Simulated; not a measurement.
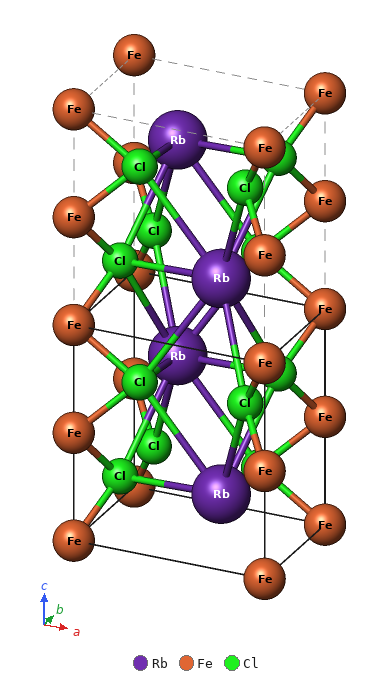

Shown here is a ball-and-stick view of the crystal, taken slightly off an axis. Solid lines give the conventional unit cell, repeated here 1×1×2 times. Cell: a = 6.980 Å, b = 6.980 Å, c = 5.873 Å, α = 90.00°, β = 90.00°, γ = 120.00°.

Characterise what is shown.

- The formula is RbFeCl3.
- It is primitive hexagonal, space group P6_3/mmc (No. 194).
- Counting shared atoms by their share gives 2 Rb, 2 Fe, 6 Cl, or 10 atoms.
- Each Rb is bonded to twelve Cl in an anticuboctahedral arrangement at about 3.5 to 3.7 Å. Around each Fe lie six Cl in a distorted octahedral arrangement at about 2.3 Å. Cl is surrounded by four Rb and two Fe in a distorted octahedral arrangement (about 3.5 to 3.7 Å to Rb, 2.3 Å to Fe).
- With all bonds counted the structure is a three-dimensional framework. Leaving out the bonds to Rb, what remains is FeCl3 chains along [001].

The initial geometry was a structure listed in the Materials Project. Earlier steps of the study may have refined or changed the cell and positions. An electronic-structure calculation with the program was run on it.

At this level of theory the cell isn't at rest (compressed, at 7 GPa and force components up to 1.8 eV/Å), so its distances can differ from those at equilibrium, the more so the softer the solid.

Cost: the PBE single point behind this (10 atoms in its input) took 7 s of wall time on one thread of AMD EPYC 9R45 (Zen 5), with a peak memory of 0.68 GiB. The command was `dft run input.yaml --threads 1 --pin off --max-ram 2560MiB --backend cpu --events-out ev --progress --plain --runs-dir out`. The host was shared with other jobs. The program was a development build.
